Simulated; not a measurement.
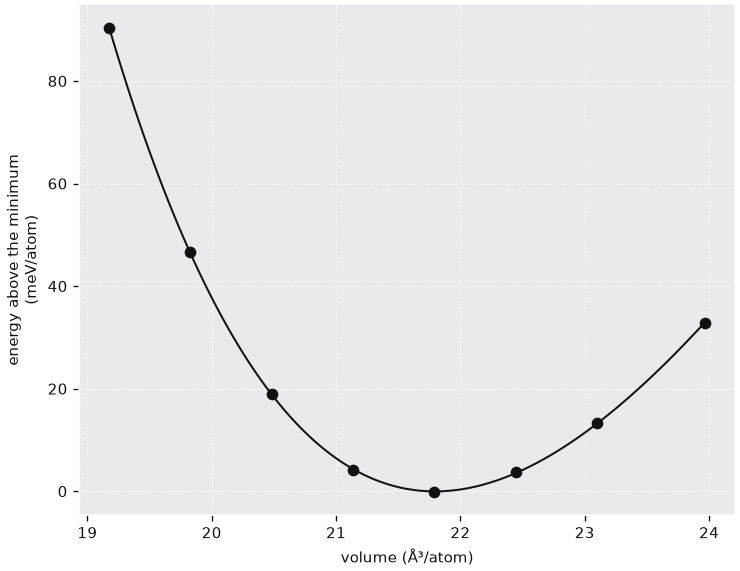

The picture above shows the energy above the minimum against volume.

How it was computed, with an electronic-structure code: third-order Birch-Murnaghan fit to density functional energies at scaled volumes of the given relaxed cell, shape and atoms relaxed at each volume (as far as symmetry leaves them free); energies count from the fitted minimum; plane waves with PAW datasets, Γ-centred k mesh. Level: PBE with D3(BJ), no spin polarisation.

**For which of these solids was it computed?**
A. SnS₂, P-3m1 (No. 164)
B. BN, Cm (No. 8)
C. NiTe₂, P-3m1 (No. 164)

C, NiTe₂: energy above the minimum from −0.1 meV/atom to 90.3 meV/atom, V0 21.8 Å³/atom, B0 64.2 GPa. The others give: SnS₂, energy above the minimum from 0.0 meV/atom to 42.5 meV/atom, V0 22.58 Å³/atom, B0 25.9 GPa; BN, energy above the minimum from 0.0 meV/atom to 18.1 meV/atom, V0 8.956 Å³/atom, B0 27.7 GPa.

For BN, limits of the calculation: pressure derivative unusual; structure snapped to symmetry.

For NiTe₂, limits of the calculation: no spin polarisation, a magnetic state may lie lower.

For SnS₂, limits of the calculation: odd k mesh can miss points on the zone edge; pressure derivative unusual.

Wall times, where recorded: PBE+D3(BJ) fixed-volume relaxation (21 runs, 2 to 3 atoms), 13 to 81 s each; PBE+D3(BJ) cell relaxation (2 runs, 3 atoms), 20 s to 1.8 min each. They ran on one thread of Arm Neoverse V1 or Arm Neoverse V2. This isn't a like-for-like benchmark. The hosts were shared with other jobs. The program was a development build.
